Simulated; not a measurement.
HfBrN (space group R-3m, No. 166): the input geometry of an electronic-structure calculation (not necessarily at equilibrium).

```yaml
crystal:
  lattice:
    - [3.60451, 0.00000, 0.00000]
    - [-1.80226, 3.12160, 0.00000]
    - [0.00000, 0.00000, 30.19747]
  atoms:
    - { symbol: Hf, position: [0.33333, 0.66667, 0.87590] }
    - { symbol: Hf, position: [0.00000, 0.00000, 0.79077] }
    - { symbol: Br, position: [0.66667, 0.33333, 0.72533] }
    - { symbol: Br, position: [0.66667, 0.33333, 0.94133] }
    - { symbol: N, position: [0.33333, 0.66667, 0.80490] }
    - { symbol: N, position: [0.00000, 0.00000, 0.86177] }
    - { symbol: Hf, position: [0.00000, 0.00000, 0.20923] }
    - { symbol: Hf, position: [0.66667, 0.33333, 0.12410] }
    - { symbol: Br, position: [0.33333, 0.66667, 0.05867] }
    - { symbol: Br, position: [0.33333, 0.66667, 0.27467] }
    - { symbol: N, position: [0.00000, 0.00000, 0.13823] }
    - { symbol: N, position: [0.66667, 0.33333, 0.19510] }
    - { symbol: Hf, position: [0.66667, 0.33333, 0.54256] }
    - { symbol: Hf, position: [0.33333, 0.66667, 0.45744] }
    - { symbol: Br, position: [0.00000, 0.00000, 0.39200] }
    - { symbol: Br, position: [0.00000, 0.00000, 0.60800] }
    - { symbol: N, position: [0.66667, 0.33333, 0.47157] }
    - { symbol: N, position: [0.33333, 0.66667, 0.52843] }
```

Describe the stacking along c, with columns A (0, 0), B (1/3, 2/3), C (2/3, 1/3) of the hexagonal mesh.

Br(B) – Hf(C) – N(A) – N(C) – Hf(A) – Br(B) – Br(A) – Hf(B) – N(C) – N(B) – Hf(C) – Br(A) – Br(C) – Hf(A) – N(B) – N(A) – Hf(B) – Br(C) (18 layers in 30.20 Å).

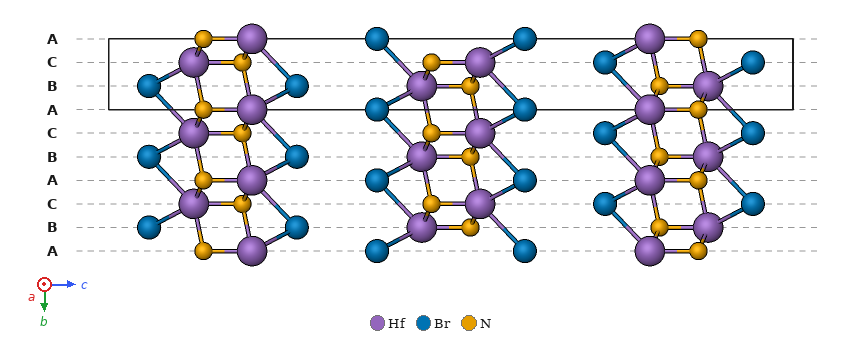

Projection along an edge of the hexagonal mesh, stacking direction c to the right. The dashed lines mark the three columns A (0, 0), B (1/3, 2/3) and C (2/3, 1/3). The sequence starts with the first layer at or above the cell's origin.

Run time: the LDA single point behind this (18 atoms in its input) took 11 s on 4 threads (processor not recorded). Command: `dft run input.yaml --threads 4 --pin off --max-ram 5120MiB --backend cpu --events-out ev --progress --plain --runs-dir out`. The program was a development build.
